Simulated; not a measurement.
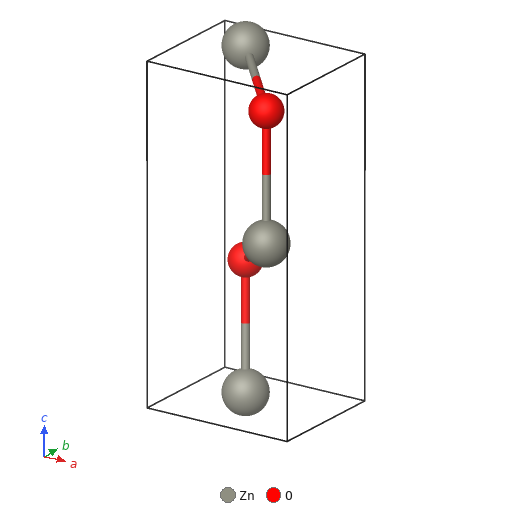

System: ZnO, space group P6_3mc (No. 186). The picture shows the conventional cell.

Structure:
```yaml
crystal:
  lattice:
    - [3.24940, 0.00000, 0.00000]
    - [-1.62470, 2.81410, 0.00000]
    - [0.00000, 0.00000, 5.20380]
  atoms:
    - { symbol: Zn, position: [0.33333, 0.66667, 0.00000] }
    - { symbol: Zn, position: [0.66667, 0.33333, 0.50000] }
    - { symbol: O, position: [0.33333, 0.66667, 0.38210] }
    - { symbol: O, position: [0.66667, 0.33333, 0.88210] }
```

Calculation: periodic Kohn-Sham DFT of a crystal at fixed atoms, scaled to the stated factor times the given cell; pressure positive in compression, energy less spherical unpolarised free atoms. Level: PBE.

method all-electron LAPW; relativity scalar; k mesh 11×11×6; occupations Fermi–Dirac; smearing width 0.02 eV; basis error target 0.5 (meV/atom); nucleus Gaussian.

V(given) is 11.90 Å³/atom.

Describe the result: the energy less free atoms and pressure against V/V(given). The V/V(given) takes the values 0.94, 0.98, 1.01, 1.04.

The energy less free atoms falls from −4.4334 eV/atom at V/V(given) 0.94 to −4.4835 eV/atom at 1.04. The pressure falls from 15.5 GPa at V/V(given) 0.94 to −0.6 GPa at 1.04, and changes sign near 1.04.

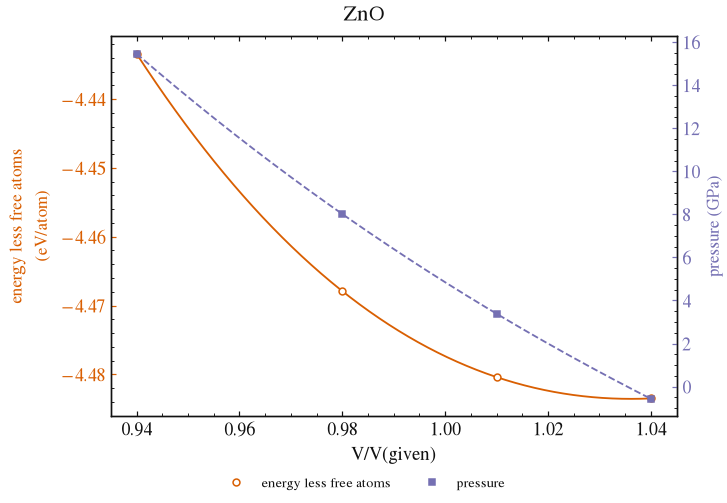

Limits of the calculation: the atomic fractions, and in a volume scan the shape, are frozen while scaling, which makes layered, chain and framework solids too stiff.

Run times: 4 timed runs behind this (inputs of 4 atoms) took 59 to 65 s of wall time each, on one thread of Intel Xeon 6975P-C (Granite Rapids). Launch command: `dft run input.yaml --threads 1 --pin off --max-ram 4096MiB --backend cpu --events-out ev --progress --plain --runs-dir out`. The hosts were shared, and the program was a development build.
